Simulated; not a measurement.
BeCo: several calculations on one system

## 1. Relaxation

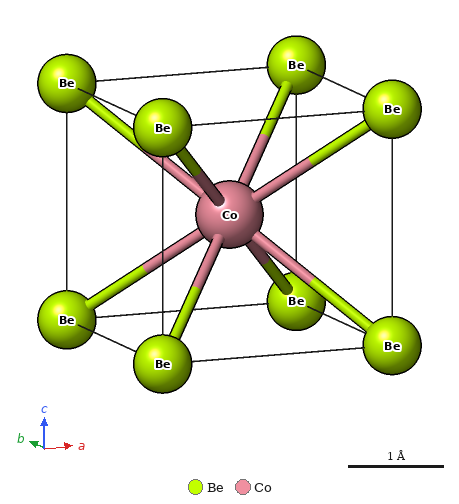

This is the input geometry for a relaxation of solid BeCo (set up in P4/mmm). A ball-and-stick model of the cell of the calculation, seen slightly off an axis.

Case: biaxial strain in the a-b plane of +2.0 %; c and atoms relaxed.

These are results of DFT PBEsol, scalar-relativistic, plane waves, PAW, not measurements.

The input:
```yaml
crystal:
  lattice:
    - [2.6172169679, 0.0, 0.0]
    - [0.0, 2.6172169679, 0.0]
    - [0.0, 0.0, 2.5351082002]
  atoms:
    - { symbol: Be, position: [0.0, 0.0, 0.0] }
    - { symbol: Co, position: [0.5, 0.5, 0.5], spin: 0.46 }
basis:
  ecutwfc: 420
kpoints:
  mp_grid: { grid: [20, 20, 20] }
hamiltonian:
  xc: pbesol
scf:
  occupations: { method: gaussian, width: 0.1 }
output:
  forces: true
  stress: true
  eigenvalues: true
  populations: true
magnetization:
  spin_polarized: true
relax:
  adjacent_minimum: "off"
  f_tol: 0.008
  max_steps: 40
  cell: { stress_tol: 0.015, fix: [a, b, gamma] }
```

Command:
```bash
dft run input.yaml --threads 1 --pin off --max-ram 2560MiB --backend cpu --events-out ev --progress --plain --runs-dir out
```

Q: What does the optimiser find from here?

A: The atoms keep their places relative to the cell (all moves are under 0.005 Å). The drawn cell changes as follows: a = b unchanged at 2.617 Å, c 2.535 → 2.523 Å (−0.5 %); the volume changes by −0.5 %. Some distances before and after: Co2–Co2 2.535 → 2.523 Å. The space group stays P4/mmm (No. 123). Over 3 accepted moves (4 points after the start) the energy falls by 0.4 meV per cell of the calculation. All forces vanish by symmetry, so only the cell relaxes. The pressure goes from −5.43 to −4.47 GPa. The SCF was repeated once at an unchanged geometry on a basis and grid sized afresh for the cell, which shifted the energy by 0.1 meV per cell of the calculation at most. The run took 3.3 min on 1 thread of Arm Neoverse V1 (shared host), peak memory 0.6 GiB.

Step by step:

| step | E − E(0), meV/atom | pressure, GPa | volume, Å³/atom | note |
| --- | --- | --- | --- | --- |
| 0 | 0.00 | -5.43 | 8.683 |  |
| 1 | -0.17 | -4.98 | 8.663 |  |
| 2 | -0.24 | -4.45 | 8.641 |  |
| 3 | -0.24 | -4.46 | 8.641 |  |
| 4 | -0.22 | -4.47 | 8.641 | same geometry, new basis |

## 2. Relaxation

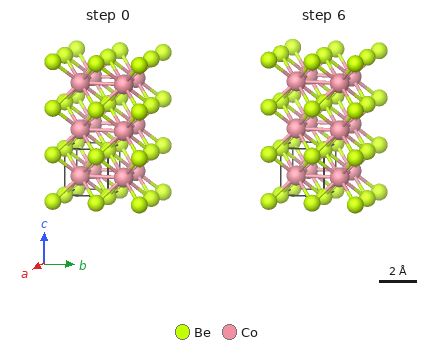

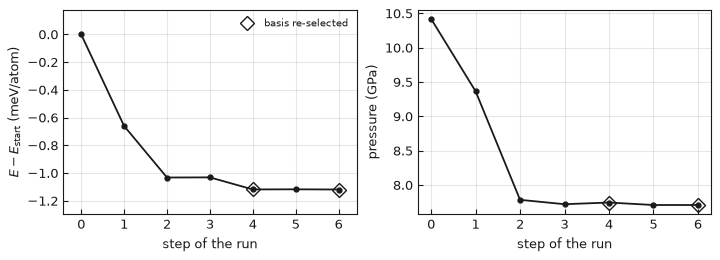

First and last geometry of a relaxation of a crystal of BeCo (set up in P4/mmm), with the history of the run. The picture is a ball-and-stick view of the cell of the calculation, repeated 2 × 2 × 3 with one cell outlined, seen slightly off an axis.

Case: biaxial strain in the a-b plane of -3.0 %; c and atoms relaxed.

The calculation used an electronic-structure code, DFT PBEsol, scalar-relativistic, plane waves, PAW. Set-up: plane-wave cutoff 420 eV; k-point mesh 20 × 20 × 20; occupations gaussian; smearing width 0.1 eV; collinear spin; cell relaxed at fixed a, b, gamma; force threshold 0.008 eV/Å; at most 40 steps.

> What do the curves and the structures tell?

It converged. No atom moves by more than 0.005 Å relative to the cell. Cell: a = b unchanged at 2.489 Å, c 2.612 → 2.643 Å (+1.2 %). Volume +1.2 %. Some distances before and after: Be–Co 2.192 → 2.201 Å. The space group stays P4/mmm (No. 123). The energy falls by 1.1 meV per atom in 4 accepted moves (6 points after the start). All forces vanish by symmetry, so only the cell relaxes. The pressure goes from 10.42 to 7.71 GPa. At 2 points the geometry stayed and the basis and grid were re-selected for the new cell (energy shift of 0.1 meV per atom at most each time).

## 3. Series

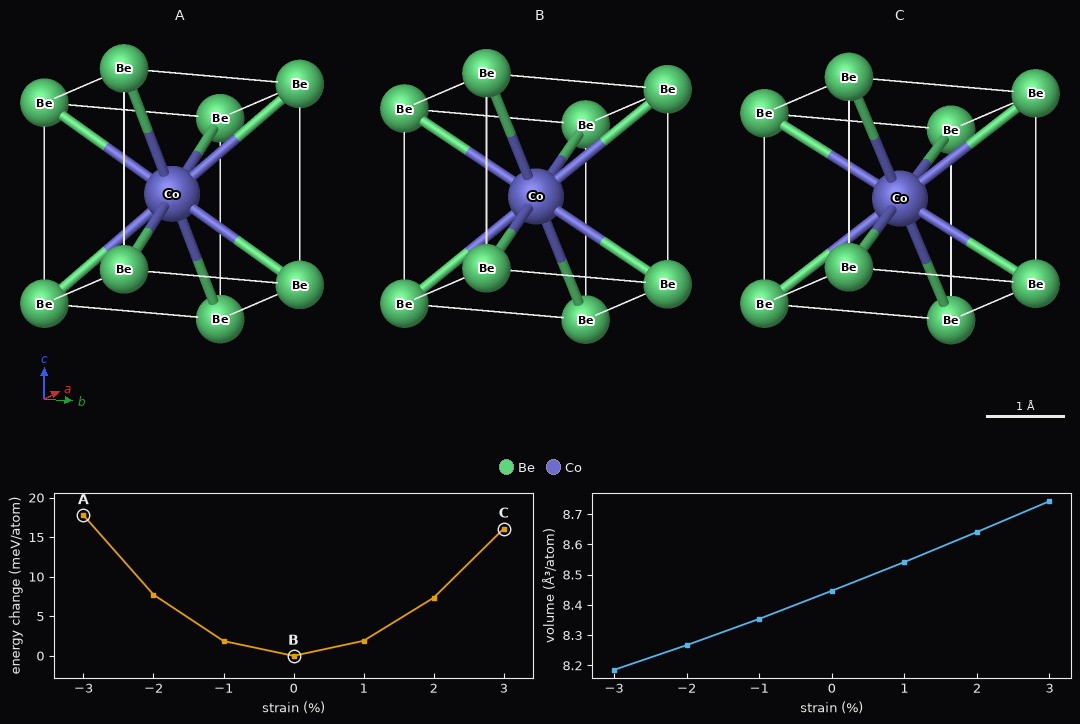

Members of a series of calculations on crystalline BeCo (set up in Pm-3m), marked on the first curve. Style: ball-and-stick. Shown: the cell of the calculation, from a free direction.

Computed with an electronic-structure code, DFT PBEsol, scalar-relativistic, plane waves, PAW. Settings: plane-wave cutoff 420 eV; k-point mesh 20 × 20 × 20; occupations gaussian; smearing width 0.1 eV; collinear spin.

Describe the series.

Biaxial strain in the a–b plane, c and atoms relaxed. A (strain −3.0 %): energy change 17.8 meV/atom, volume 8.19 Å³ per atom. B (strain 0.0 %): energy change 0.0 meV/atom, volume 8.45 Å³ per atom. C (strain 3.0 %): energy change 16.1 meV/atom, volume 8.74 Å³ per atom. The rest compares A with C. The volume changes by +6.8 %, with a = b 2.489 → 2.643 Å (+6.2 %), c 2.643 → 2.503 Å (−5.3 %). Near-neighbour distances before and after: Co–Co 2.489 → 2.643 Å, Co–Co 2.643 → 2.503 Å, Be–Co 2.201 → 2.249 Å.
